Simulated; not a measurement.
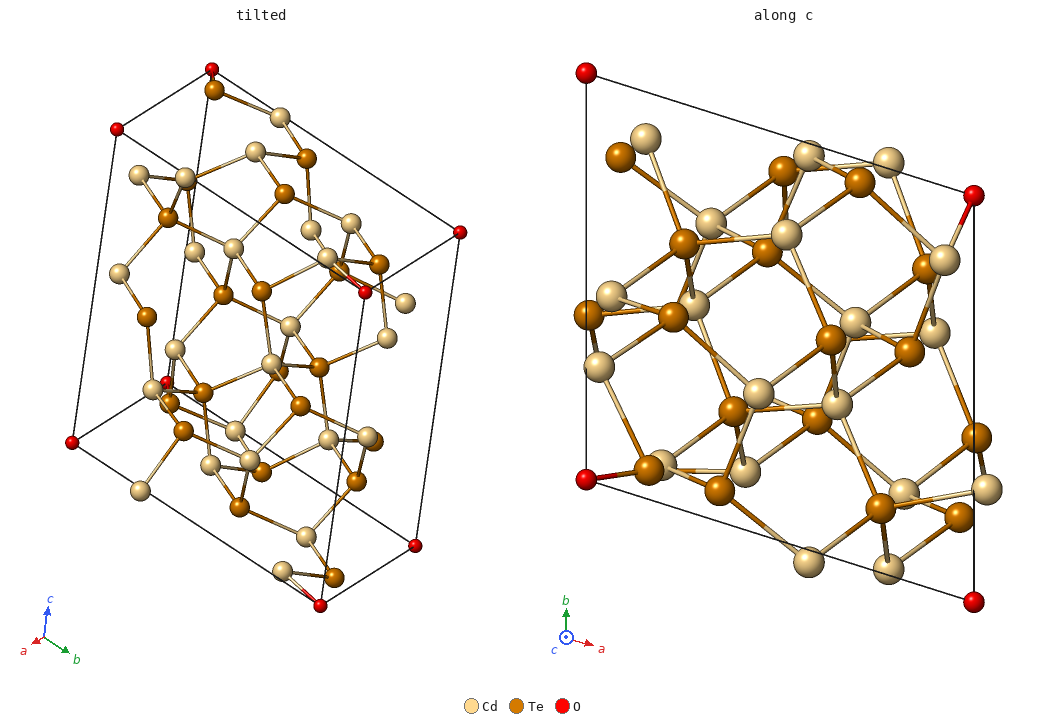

Ball-and-stick drawing of the structure, looking slightly off an axis and along the c axis. The simulation cell is drawn as a box. Cell: a = 11.148 Å, b = 11.148 Å, c = 12.094 Å, α = 115.85°, β = 115.85°, γ = 93.10°.

The compound is Cd$_{16}$Te$_{16}$O. No point symmetry survives, so the space group is P1. The cell comprises 1 formula unit: 16 Cd, 16 Te, 1 O. Each O atom is coordinated by one Cd and one Te in a bent arrangement (about 2.2 Å to Cd, 1.9 Å to Te). The bonds build a three-dimensional framework.

Origin of the cell: a structure listed in the Materials Project, repeated into a supercell with a point defect put in. Earlier steps of the study, as a rule a relaxation of our own, may have changed the cell and positions, so they can lie some per cent off the listed ones. It was set up as input for a calculation with the program.

Time and hardware: the PBE relaxation behind this (33 atoms in its input) was stopped at its time limit after 20 min of wall time on 4 threads of Arm Neoverse V1, with a peak memory of 6.8 GiB. The host was shared, and the program was a development build.
